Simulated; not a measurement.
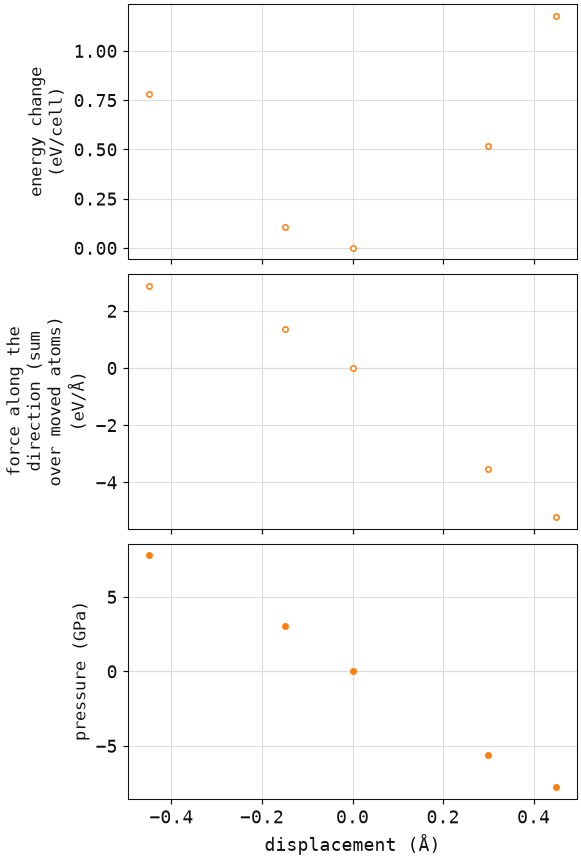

The plot gives the computed energy change, force along the direction (sum over moved atoms) and pressure against displacement for SiO₂, space group I-42d (No. 122).

The given structure:
```xyz
6
Lattice="-2.4732 2.4732 3.6564 2.4732 -2.4732 3.6564 2.4732 2.4732 -3.6564" Properties=species:S:1:pos:R:3 pbc="T T T"
Si    0.0000    0.0000    0.0000
Si    0.0000    2.4732    1.8282
O     1.2366    2.9588    2.7423
O     0.4856    1.2366    0.9141
O    -1.2366    1.9877    2.7423
O    -0.4856    3.7099    0.9141
```

Computed with an electronic-structure code: one atom of a crystal moved along a line, all else fixed, by plane-wave density functional theory with PAW datasets, free energies less that of the undisturbed cell, pressure positive in compression; scalar-relativistic. Level: r2SCAN, no spin polarisation.

```json
{"setting": "wave cutoff", "value": "500 eV"}
{"setting": "k mesh", "value": "6×6×6"}
{"setting": "occupations", "value": "Gaussian"}
{"setting": "smearing width", "value": "0.05 eV"}
{"setting": "k shift", "value": "(0, 0, 0) (mesh steps)"}
{"setting": "start", "value": "relaxed"}
{"setting": "moved atom", "value": "3"}
{"setting": "direction", "value": "(0, 1, 0) (Cartesian unit vector)"}
```

> Is the given structure stable along this path?

Yes: the energy rises on both sides of the starting structure, which is therefore a minimum along this path.

> How does the force along the direction (sum over moved atoms) vary with displacement?

It falls from 2.88 eV/Å at displacement −0.45 Å to −5.23 eV/Å at 0.45 Å, and changes sign near 0.00 Å.

> What does the pressure do across the range?

It falls from 7.8 GPa at displacement −0.45 Å to −7.8 GPa at 0.45 Å, and changes sign near 0.00 Å.

Timing: 5 of the runs behind this (r2SCAN single point; inputs of 6 atoms) took 24 to 51 s of wall time each (median 49 s), on one thread of Intel Xeon at 2.5 GHz (Skylake/Cascade Lake). Launch command: `dft run input.yaml --threads 1 --pin off --max-ram 2560MiB --backend cpu --events-out ev --progress --plain --runs-dir out`. The hosts were shared, and the program was a development build.
